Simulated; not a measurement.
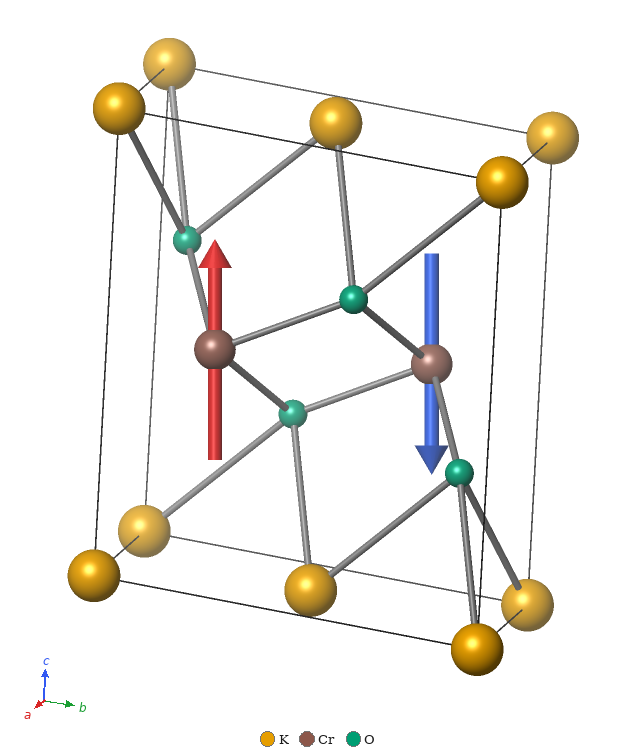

The image is a ball-and-stick drawing of a crystal, viewed slightly off an axis. The edges of the cell (the run's own, in a reduced setting) are marked. Arrows are the site magnetic moments above 0.25 μB (those induced on non-metal atoms are left out); longer means larger, and red and blue are up and down (without spin-orbit coupling the axis itself is arbitrary).

This is the lowest state found for KCrO₂. All computed values are from DFT, PAW plane waves, r2SCAN. Settings: plane-wave cutoff 500 eV, k-points about 0.35 Å⁻¹ apart, tetrahedron occupations, collinear spins.

What do the arrows say about the order?

Answer. Antiferromagnetic (within this cell). Site moments: 1 Cr +2.4 μB and 1 Cr −2.4 μB. The net spin moment of the whole cell is 0.0 μB.

Shown is a structure as deposited in the Crystallography Open Database, scaled to 99.0 % of the listed volume, as it stood before any relaxation. It was run through an electronic-structure code as a DFT input.

Run time: the run behind this (8 atoms in its input) took 6.8 min of wall time on one thread (processor not recorded). The program was a development build.
